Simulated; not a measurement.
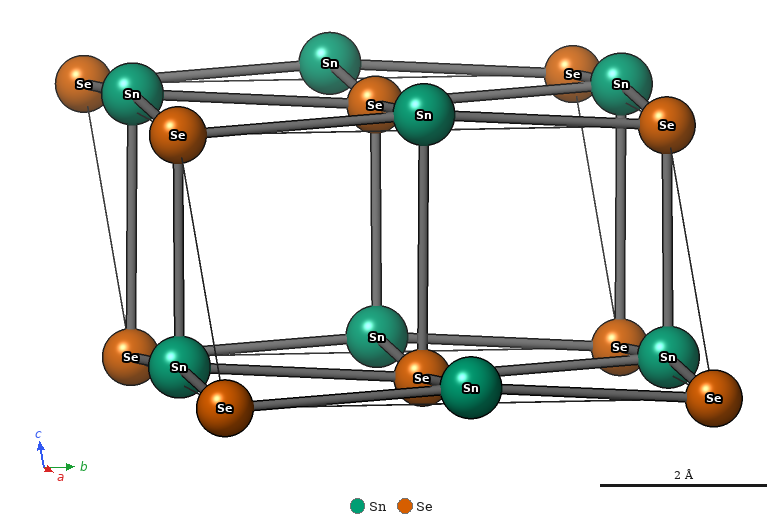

This ball-and-stick model is shown slightly off an axis. The edges of the conventional unit cell are marked.

**What is the formula unit?**

SnSe. The cell holds 2 Sn, 2 Se, counting shared atoms by their share.

**State the lattice type.**

Base-centred monoclinic.

**Identify the space group.**

Cm (No. 8), with Sn on 2a and Se on 2a.

**Describe the bonded network.**

The bonds build a three-dimensional framework.

Starting structure: a structure as deposited in the Crystallography Open Database. The cell was then strained or its atoms displaced on purpose. It was run through an electronic-structure code as a DFT input.

The LDA single point behind this (2 atoms in its input) took 45 s on one thread of Intel Xeon at 2.5 GHz (Skylake/Cascade Lake), with a peak memory of 0.45 GiB. The host was shared, and the program was a development build.
